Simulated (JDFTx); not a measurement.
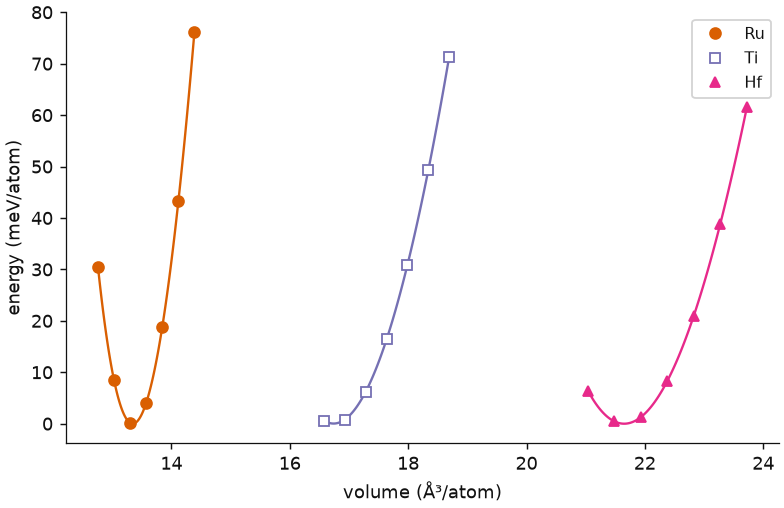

Plotted: energy against volume, with one curve for each element, for Hf, Ru and Ti (all in space group P6_3/mmc (No. 194)).

Method: plane-wave DFT, no spin polarisation; energies at scaled volumes of the given cell, shape and fractions fixed, counted from the fit's minimum, third-order Birch-Murnaghan fit (JDFTx 1.7.0 (patched build)). Level: PBEsol.

occupations Fermi–Dirac; smearing width 0.05 eV; potentials PseudoDojo SR PBEsol 0.4.1 standard.

Settings that differ: Ru: density cutoff 9140 eV, wave cutoff 1140 eV, k mesh 11×11×6; Ti: density cutoff 9140 eV, wave cutoff 1140 eV, k mesh 10×10×6; Hf: density cutoff 6310 eV, wave cutoff 789 eV, k mesh 10×10×5.

Question: Order the curves by fitted equilibrium volume, smallest first.

Answer: Ru 13.346, Ti 16.740, Hf 21.650 Å³/atom.

Keep in mind: the atomic fractions, and in a volume scan the shape, are frozen while scaling, which makes layered, chain and framework solids too stiff.
